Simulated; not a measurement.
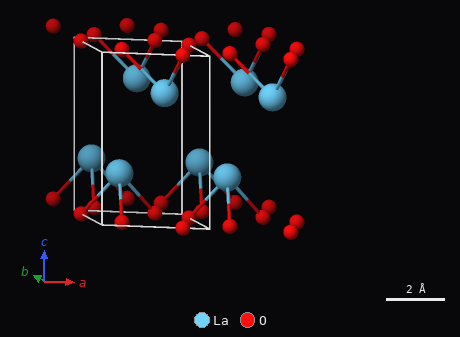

Starting structure of a crystal of La₂O₃ (set up in P321) (coarse preliminary run). Style: ball-and-stick. Shown: the cell of the calculation, repeated 2 × 2 × 1 with one cell outlined, slightly off an axis.

All numbers below come from an electronic-structure code, DFT PBEsol, scalar-relativistic, plane waves, PAW.

Input file:
```yaml
crystal:
  lattice:
    - [3.9299994531, 0.0, 0.0]
    - [-1.9649997266, 3.4034793633, 0.0]
    - [0.0, 0.0, 6.1199990384]
  atoms:
    - { symbol: La, position: [0.3333333333, 0.6666666667, 0.25] }
    - { symbol: La, position: [0.6666666667, 0.3333333333, 0.75] }
    - { symbol: O, position: [0.25, 0.25, 0.0] }
    - { symbol: O, position: [0.75, 0.0, 0.0] }
    - { symbol: O, position: [0.0, 0.75, 0.0] }
basis:
  ecutwfc: 420
kpoints:
  mp_grid: { grid: [6, 6, 4] }
hamiltonian:
  xc: pbesol
scf:
  occupations: { method: gaussian, width: 0.1 }
output:
  forces: true
  stress: true
  eigenvalues: true
relax:
  adjacent_minimum: "off"
  f_tol: 0.05
  max_steps: 80
  cell: { stress_tol: 0.5 }
```

Command:
```bash
dft run input.yaml --threads 4 --pin off --max-ram 10240MiB --backend cpu --events-out ev --progress --plain --runs-dir out
```

**What does the optimiser find from here?**

Over 26 accepted moves (30 points after the start) the energy falls by 2610 meV per atom. The largest force component goes from 7.5 to 0.00058 eV/Å. The pressure goes from 36.31 to 0.22 GPa. The line search rejected the trial step at point 11 of the run, counted from 0. The SCF was repeated 3 times at an unchanged geometry on a basis and grid sized afresh for the cell, which shifted the energy by 350 meV per atom at most. The largest moves relative to the cell, 1.57 Å, are those of O3, O4 and O5. O5 goes along −b. By element the largest moves are O 1.57 Å, La 0.81 Å. Cell: a = b 3.930 → 6.285 Å (+59.9 %), c 6.120 → 3.258 Å (−46.8 %). Volume +36.2 %. Among the contacts that change: O3–O4 1.702 → 5.443 Å, La1–La1 6.120 → 3.258 Å, La1–O3 4.829 → 2.439 Å, La1–O3 (another image) 2.143 → 2.438 Å. New near contacts form: La1–O3 (4.83 → 2.44 Å), La1–O4 (4.83 → 2.44 Å), La1–O5 (4.83 → 2.44 Å), La2–O3 (4.83 → 2.44 Å). Among the angles between lasting bonds that change: La1–O3–La2 125.4° → 180.0°, O3–La1–O4 74.7° → 80.2°. The space group (tolerance 0.01 Å) goes from P321 (No. 150) to P6/mmm (No. 191). Cost: 43 s on 4 threads of Intel(R) Xeon(R) Platinum 8375C CPU @ 2.90GHz (Ice Lake) (shared host), peak memory 0.5 GiB.

After the run, drawn alike:

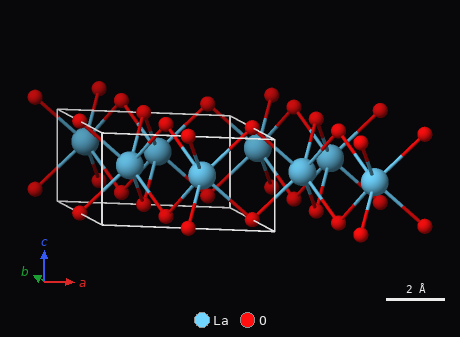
